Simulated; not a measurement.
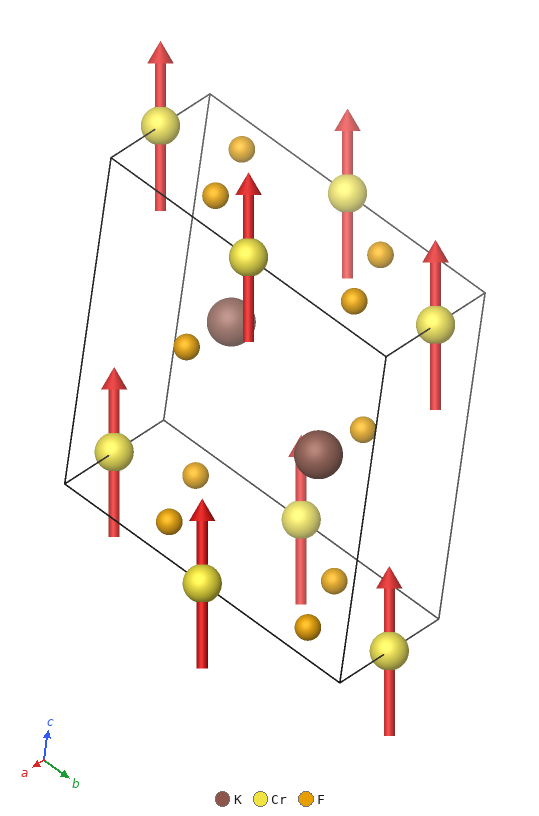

Shown here is a spheres-only view of the crystal, taken slightly off an axis. The edges of the cell (the run's own, in a reduced setting) are marked. Arrows are the site magnetic moments above 0.25 μB (those induced on non-metal atoms are left out); longer means larger, and red and blue are up and down (without spin-orbit coupling the axis itself is arbitrary).

This is the lowest state found for KCrF3. Method used: DFT, PAW plane waves, PBE+U. It ran with 420 eV cutoff, k-points about 0.31 Å⁻¹ apart, Fermi-Dirac smearing of 0.1 eV, U_eff = 5.23 eV on Cr d, collinear spins.

Q: Classify the order and state the moments.

A: Ferromagnetic (within this cell). Site moments: 2 Cr +3.1 μB. The net spin moment of the whole cell is 8.0 μB, including what lies between the atoms and on sites without an arrow.

Provenance: a structure as deposited in the Crystallography Open Database, scaled to 101.3 % of the listed volume; not relaxed. The program was used for an electronic-structure calculation on it.

At this level of theory the cell isn't at rest (compressed, at 4 GPa), so its distances can differ from those at equilibrium, the more so the softer the solid, and its magnetic state may change on relaxation.

Cost: the run behind this (10 atoms in its input) took 2.1 min of wall time on 2 threads (processor not recorded). The program was a development build.
